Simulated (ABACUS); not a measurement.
**A series of single points on ZnSe**

System: ZnSe (F-43m, 2 atoms in the cell).
Method: Kohn-Sham DFT of a periodic cell, PBE, GBRV ultrasoft 1.5 PBE, no spin polarisation (ABACUS 3.10.1).

The 7 runs differ only in the geometry, by an even scaling of the cell at fixed fractional positions. The structure derives from an entry of the Crystallography Open Database.

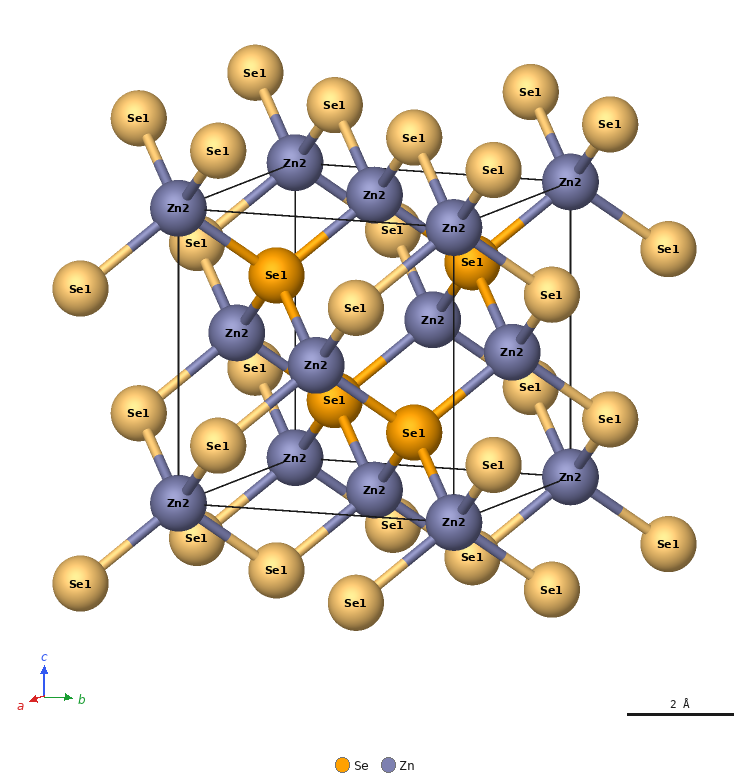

Figure 1. The structure of run 4 (ball-and-stick view of the cell 4 times as large as that of the calculation, set on its symmetry axes, seen slightly off an axis; neighbours outside the cell are drawn fainter; atoms are numbered from 1 in the order of the input).

## Input of run 4
```python
"""ABACUS run from a structure file: ASE reads it, the script writes STRU, KPT and INPUT."""
import re
import subprocess
from ase.io import read
from ase.units import Bohr

atoms = read("ZnSe.xyz")
atoms = atoms[(-atoms.numbers).argsort(kind="stable")]  # ABACUS lists atoms element by element
pseudo = {'Se': 'se_pbe_v1.uspp.F.UPF', 'Zn': 'zn_pbe_v1.uspp.F.UPF'}
orbital = {}
magmoms = None
kmesh = [6, 6, 6]
params = {
    'suffix': 'ZnSe',
    'calculation': 'scf',
    'basis_type': 'pw',
    'pseudo_dir': './',
    'symmetry': 1,
    'dft_functional': 'pbe',
    'ecutwfc': 40,
    'pseudo_rcut': 10,
    'nspin': 1,
    'nbands': 17,
    'ks_solver': 'dav',
    'smearing_method': 'fd',
    'smearing_sigma': 0.00367493,
    'scf_thr': 1e-08,
    'scf_nmax': 100,
    'mixing_type': 'broyden',
    'mixing_beta': 0.7,
    'cal_force': 1,
    'cal_stress': 1,
    'ecutrho': 320,
    'kpar': 4,
}

symbols = atoms.get_chemical_symbols()
elements = list(dict.fromkeys(symbols))
lines = ["ATOMIC_SPECIES"] + [f"{e} {atoms.get_masses()[symbols.index(e)]:.4f} {pseudo[e]}" for e in elements]
if orbital:
    lines += ["", "NUMERICAL_ORBITAL"] + [orbital[e] for e in elements]
lines += ["", "LATTICE_CONSTANT", f"{1 / Bohr:.10f}", "", "LATTICE_VECTORS"]
lines += [" ".join(f"{x:.10f}" for x in v) for v in atoms.cell]
lines += ["", "ATOMIC_POSITIONS", "Direct"]
for e in elements:
    lines += ["", e, "0.0", str(symbols.count(e))]
    for i, p in enumerate(atoms.get_scaled_positions(wrap=False)):
        if symbols[i] == e:
            mag = "" if magmoms is None else " mag " + " ".join(str(x) for x in (magmoms[i] if isinstance(magmoms[i], list) else [magmoms[i]]))
            lines.append(" ".join(f"{x:.10f}" for x in p) + " 1 1 1" + mag)
open("STRU", "w").write("\n".join(lines) + "\n")
open("KPT", "w").write("K_POINTS\n0\nGamma\n%d %d %d 0 0 0\n" % tuple(kmesh))
open("INPUT", "w").write("INPUT_PARAMETERS\n" + "".join(f"{k:<20s}{v}\n" for k, v in params.items()))

done = subprocess.run(['mpirun', '-np', '4', 'abacus'])
if done.returncode:
    raise SystemExit(done.returncode)
log = open("OUT.ZnSe/running_scf.log").read()
print("final energy (eV):", re.findall(r"FINAL_ETOT_IS (\S+)", log))
```

## File ZnSe.xyz of run 4
```
2
Lattice="0.0000000000 2.8338000000 2.8338000000 2.8338000000 0.0000000000 2.8338000000 2.8338000000 2.8338000000 0.0000000000" Properties=species:S:1:pos:R:3 pbc="T T T"
Se     4.2507000000      4.2507000000      4.2507000000
Zn     0.0000000000      0.0000000000      0.0000000000
```

## File INPUT of run 4
```
INPUT_PARAMETERS
suffix              ZnSe
calculation         scf
basis_type          pw
pseudo_dir          ./
symmetry            1
dft_functional      pbe
ecutwfc             40
pseudo_rcut         10
nspin               1
nbands              17
ks_solver           dav
smearing_method     fd
smearing_sigma      0.00367493
scf_thr             1e-08
scf_nmax            100
mixing_type         broyden
mixing_beta         0.7
cal_force           1
cal_stress          1
ecutrho             320
kpar                4
```

## File STRU of run 4
```
ATOMIC_SPECIES
Se 78.9710 se_pbe_v1.uspp.F.UPF
Zn 65.3800 zn_pbe_v1.uspp.F.UPF

LATTICE_CONSTANT
1.8897261258

LATTICE_VECTORS
0.0000000000 2.8338000000 2.8338000000
2.8338000000 0.0000000000 2.8338000000
2.8338000000 2.8338000000 0.0000000000

ATOMIC_POSITIONS
Direct

Se
0.0
1
0.7500000000 0.7500000000 0.7500000000 1 1 1

Zn
0.0
1
0.0000000000 0.0000000000 -0.0000000000 1 1 1
```

## File KPT of run 4
```
K_POINTS
0
Gamma
6 6 6 0 0 0
```

Command:
```bash
OMP_NUM_THREADS=1 python run_abacus.py > log
```

Lattice vectors (Å) and fractional positions of run 4:
```
   0.000000    2.833800    2.833800
   2.833800    0.000000    2.833800
   2.833800    2.833800    0.000000
Se  0.750000  0.750000  0.750000
Zn  0.000000  0.000000  0.000000
```

Run 5 has the same physical settings and fractional positions; its lattice vectors (Å) are:
```
   0.000000    2.852567    2.852567
   2.852567    0.000000    2.852567
   2.852567    2.852567    0.000000
```

## Results, with one run withheld

```csv
run,volume per atom (Å³),"free energy per atom, from the lowest run given (meV)",pressure (GPa),gap on the mesh (eV)
1,21.391,44.02,6.99,1.53
2,21.846,26.72,5.23,1.45
3,22.301,14.13,3.65,1.36
4,22.757,5.75,2.24,1.28
5,23.212,?,?,?
6,23.667,0.00,−0.17,1.13
7,24.122,1.88,−1.20,1.05
```

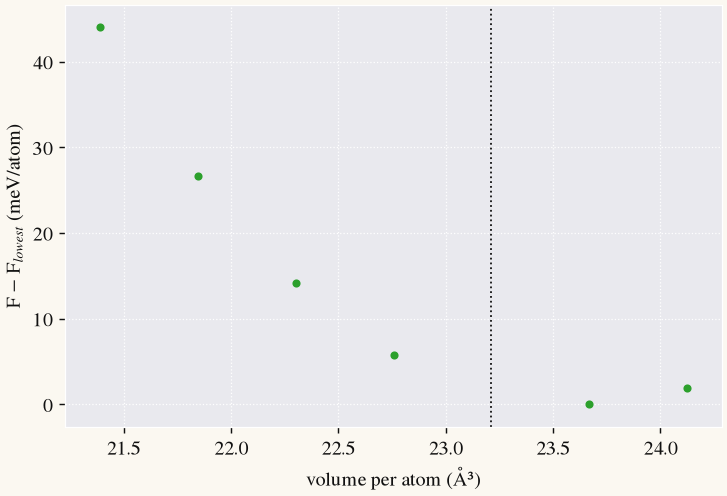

Figure 2. Free energy per atom of the runs given; the dotted line marks run 5.

What should run 5 give?

A cubic polynomial in V^(−2/3) (the Birch–Murnaghan form), fitted to the 6 runs given, misses them by under 0.01 meV per atom. With x = V^(−2/3) − 0.12493 Å⁻², it reads F = 7.4156 + 4380 x + 6.4965e+05 x² + 1.504e+06 x³ (meV per atom). At run 5 it gives 1.18 meV per atom, and the run itself gives 1.18. The slope of the fit gives a pressure −dF/dV of 0.99 GPa there, and the run prints 0.96 GPa. The fit has its minimum at 23.607 Å³ per atom, where V d²F/dV² gives 56.5 GPa: the bulk modulus at this level, since symmetry fixes the shape and the positions. The gap on the mesh goes, without turning, from 1.53 eV in run 1 to 1.05 eV in run 7; run 5 has 1.20 eV. These are gaps of this functional on this mesh, which can miss the band edges; they aren't the measured gap.

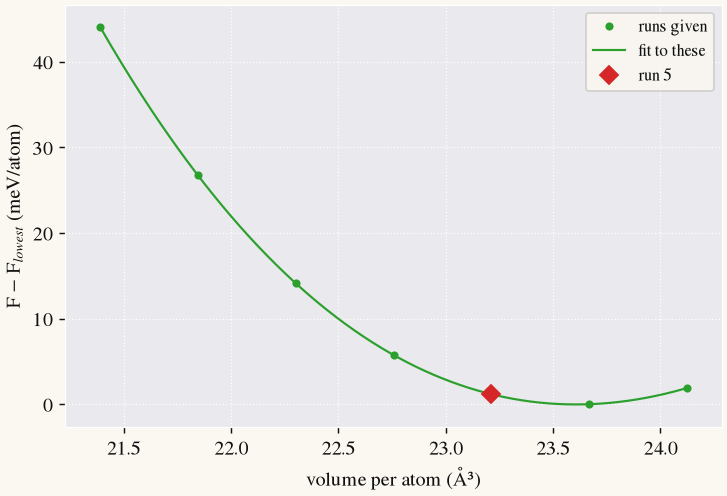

Figure 3. The fit and the withheld run.

## Some lines of the output (run 5)
```
[...]
                             Volume (A^3) = 46.4234
 E_Fermi        0.4760884506         6.4775156806
 E_Fermi        0.4909850442         6.6801942341
 E_Fermi        0.4950837742         6.7359603158
 E_Fermi        0.4927306677         6.7039446602
 E_Fermi        0.4941361508         6.7230672390
 E_Fermi        0.4944714306         6.7276289545
 E_Fermi        0.4945227946         6.7283277977
 E_KS(sigma->0) -505.2588895929      -6874.3998636160
 E_Fermi        0.4945246643         6.7283532358
 final etot is -6874.3998637 eV
 EFERMI = 6.7283532358 eV
 TOTAL-PRESSURE: 9.597521 KBAR
 !FINAL_ETOT_IS -6874.3998636810129028 eV
```

Run times: 7 timed runs behind this (PBE equation of state; inputs of 2 atoms) took 15 to 16 s of wall time each (median 15 s), on 4 MPI ranks of Intel Xeon Platinum 8488C (Sapphire Rapids). The hosts were shared with other jobs, which can slow a run.
